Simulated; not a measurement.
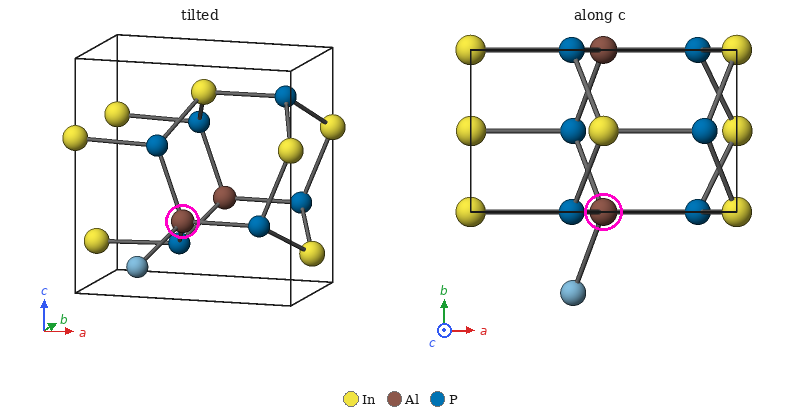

The figure gives a ball-and-stick picture of the atoms, viewed slightly off an axis and along the c axis. The lines enclose the conventional unit cell; boundary atoms appear with their images. The neighbours of the ringed atom that lie outside the box are added in fainter colours.

The cell is given by a = 6.77 Å, b = 4.12 Å, c = 7.14 Å, α = 90.00°, β = 90.09°, γ = 90.00°.

Question: What is the formula unit?

Answer: AlIn₃P₄. The cell holds 1 Al, 3 In, 4 P, counting shared atoms by their share.

Question: Give the element and the coordination of the marked atom.

Answer: It is the only aluminium atom in the cell, bonded to four P in a tetrahedral arrangement at about 2.4 Å.

Question: Space group?

Answer: Pm (No. 6).

Question: Is the bonded network molecular, chain-like, layered or three-dimensional?

Answer: The bonds build a three-dimensional framework.

Provenance: a structure listed in the Materials Project, with elements exchanged, so it need not be a known form of the compound. Atoms and cell were optimised with DFT PBE, scalar-relativistic, plane waves, PAW.

Cost: the PBE cell relaxation behind this (8 atoms in its input) needed 7.7 min on one thread of Intel Xeon Platinum 8259CL (Skylake/Cascade Lake), with a peak memory of 0.96 GiB. Command: `dft run input.yaml --threads 1 --pin off --max-ram 2560MiB --backend cpu --events-out ev --progress --plain --runs-dir out`. The host was shared with other jobs. The program was a development build.
